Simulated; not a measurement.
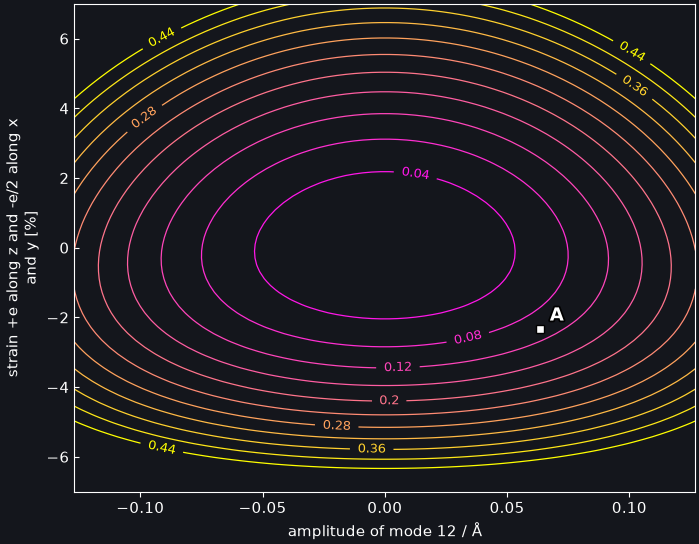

ZrO2 (I4_1/amd, No. 141; 6 atoms in the cell). 
- The energy is mapped over a normal mode and a strain (zone-centre modes of the 6-atom cell of this scan) (x along [1 0 0], y along [0 1 0], z along [0 0 1] of the conventional cell).
- First axis: amplitude of mode 12 (454 cm⁻¹), largest displacement in the unstrained cell. Second axis: strain +e along z and -e/2 along x and y.
- Nothing is relaxed (the pattern is fixed in fractional coordinates).
- The scan uses a 9 × 7 grid; 35 points were computed and 28 follow by symmetry.
- Points are written as (first, second).
- Energies: eV per cell, counted from the lowest grid point.
- Theory: DFT PBEsol, scalar-relativistic, plane waves, PAW. Settings: cutoff 520 eV, k-mesh 8×8×8, gaussian smearing 0.05 eV, no spin polarisation.

Drawn: contour lines labelled in eV (none above 0.44), the point A. Between grid points the surface is interpolated.

Q: Which way does the force act at A, and how strong is it?

A: A, at (0.064 Å, −2.33 %), is not a stationary point. The computed force is 1.6 eV for each Å towards smaller values of the first coordinate and 0.044 eV for each 1 % towards larger values of the second coordinate.

PAW datasets: the set soft_1.

The run behind this (6 atoms in its input) took 16 min of wall time on 2 threads of Arm Neoverse N1. The command was `dft run input.yaml --threads 2 --pin off --max-ram 4096MiB --backend cpu --events-out ev --progress --plain --runs-dir out`. The host was shared, and the program was a development build.
